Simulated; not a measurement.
The structure in question:

```cif
data_structure
_symmetry_space_group_name_H-M 'P 1'
_symmetry_Int_Tables_number 1
_cell_length_a 4.8216
_cell_length_b 2.5022
_cell_length_c 3.7363
_cell_angle_alpha 90.000
_cell_angle_beta 115.478
_cell_angle_gamma 90.000
_cell_volume 40.69
loop_
_atom_site_label
_atom_site_type_symbol
_atom_site_fract_x
_atom_site_fract_y
_atom_site_fract_z
_atom_site_occupancy
B1 B 0.99967 0.00000 0.99901 1
N1 N 0.33276 0.00000 0.99829 1
B2 B 0.49967 0.50000 0.99901 1
N2 N 0.83276 0.50000 0.99829 1
```

Question: What does this file describe?

Answer: The material is BN. It is base-centred monoclinic, space group Cm (No. 8). The cell comprises 2 formula units: 2 B, 2 N. B is coordinated by three N in a distorted trigonal planar arrangement at 1.49 to 1.61 Å. N is coordinated by three B in a distorted trigonal planar arrangement at 1.49 to 1.61 Å. The contacts within bonding distance build BN layers parallel to (001).

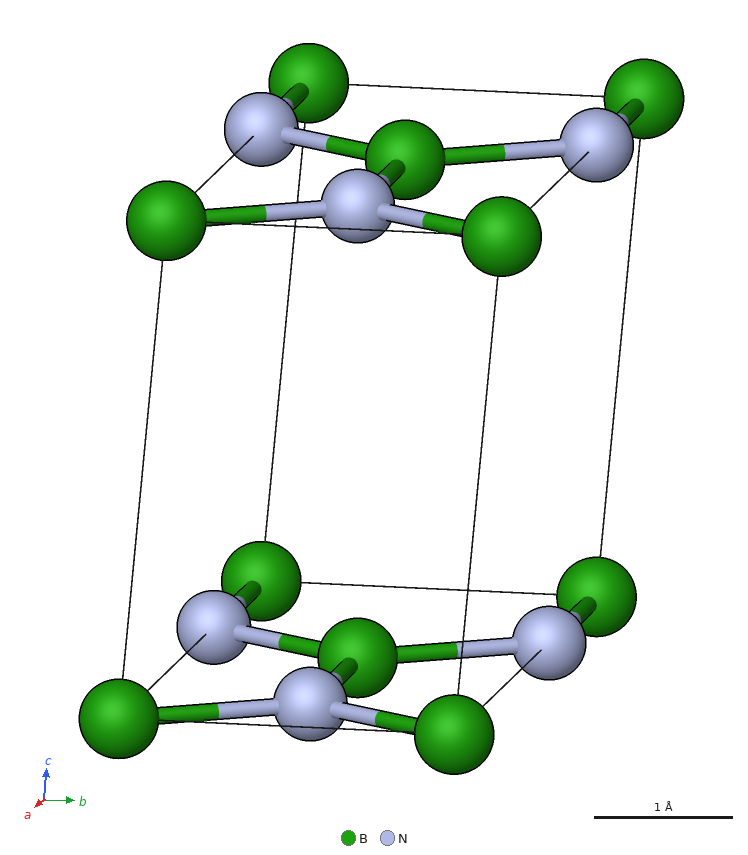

We look at a ball-and-stick model of the crystal slightly off an axis. The edges of the conventional unit cell are marked. Colours: boron green, nitrogen light blue.

The initial geometry was a structure listed in the Materials Project. The cell was then strained or its atoms displaced on purpose. It was the input of a calculation with the program.

At this level of theory the cell isn't at rest (stretched, at -28 GPa), so its distances can differ from those at equilibrium, the more so the softer the solid.

Run time: the PBEsol single point behind this (2 atoms in its input) needed 5.2 s on one thread (processor not recorded). The program was a development build.
